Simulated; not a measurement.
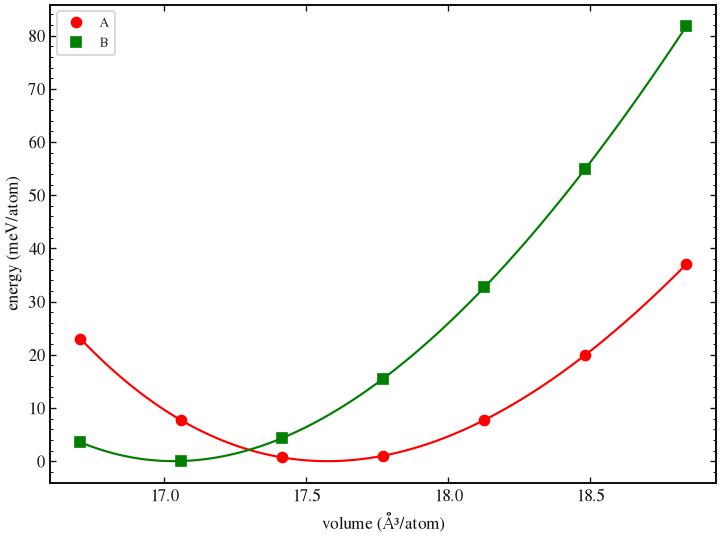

The figure compares two calculations of the energy against volume, each curve from its own zero. The first is for Au, space group P6_3/mmc (No. 194).

The cell holds 2 atoms.

How it was computed, with an electronic-structure code: plane-wave DFT, no spin polarisation; energies at scaled volumes of the given cell, shape and fractions fixed, counted from the fit's minimum, third-order Birch-Murnaghan fit. Level: r2SCAN.

- k mesh: 11×11×6
- occupations: Fermi–Dirac
- smearing width: 0.05 eV
- potentials: built-in PAW
- wave cutoff: 500 eV
- density cutoff: 2000 eV

In the second, the level changes from r2SCAN to PBEsol. The second calculation uses wave cutoff 420.0 eV.

Question: Which of A and B is the second calculation, and what did the change do?

Answer: B. The equilibrium volume falls from 17.57 to 17.03 Å³/atom (−3.1 %) and the bulk modulus rises from 153 to 171 GPa (+12 %).

For both, limits of the calculation: spin-orbit coupling left out, heavy elements; the atomic fractions, and in a volume scan the shape, are frozen while scaling, which makes layered, chain and framework solids too stiff.

V0 and the bulk modulus come from third-order Birch–Murnaghan fits.

Wall times with 2 atoms in the input: PBEsol single point (7 runs), 5.3 to 8.8 s each; r2SCAN single point (7 runs), 9.1 to 16 s each; PBEsol equation of state, 47 s; r2SCAN equation of state, 77 s. They ran on 2 threads of Intel Xeon at 2.5 GHz (Skylake/Cascade Lake). This isn't a like-for-like benchmark. The hosts were shared with other jobs. The program was a development build.
